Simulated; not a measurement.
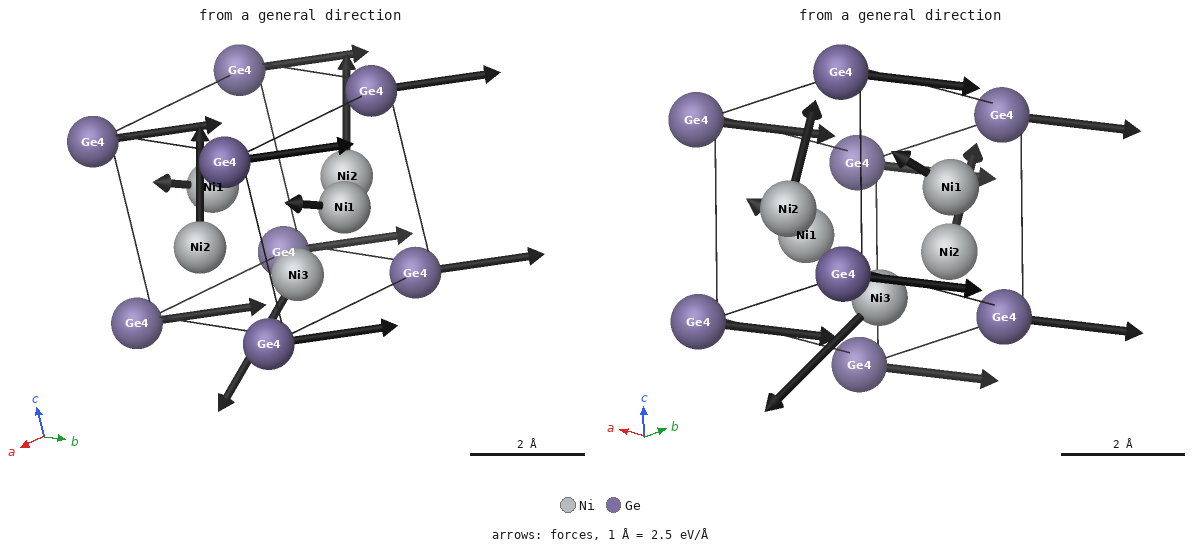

We look at a spheres-only model of the crystal from two general directions. The simulation cell is drawn as a box. The arrows are the computed forces on the atoms.

System: Ni3Ge. The numbers come from DFT PBEsol, scalar-relativistic, plane waves, PAW, using E_cut = 420 eV, 14×14×14 k-mesh, Gaussian smearing of 0.15 eV, no spin polarisation (a spin-restricted run, not always the ground state).

Are the atoms in equilibrium?

Answer. No. The atoms still feel forces of up to about 6 eV/Å, far above a usual threshold of 0.01 to 0.03 eV/Å.

Where is the maximum force, and how large is it?

Answer. Ni3, about 6 eV/Å.

How large is the mean force on each element?

Answer. Mean magnitudes: about Ni 4.1 eV/Å, Ge 4.7 eV/Å.

Provenance: a structure listed in the Materials Project. The cell was then strained or its atoms displaced on purpose. It was the input of a calculation with the program.

Timing: the PBEsol single point behind this (4 atoms in its input) took 44 s (wall time) on 2 threads of AMD EPYC 9R45 (Zen 5), with a peak memory of 1.9 GiB. The host was shared with other jobs. The program was a development build.
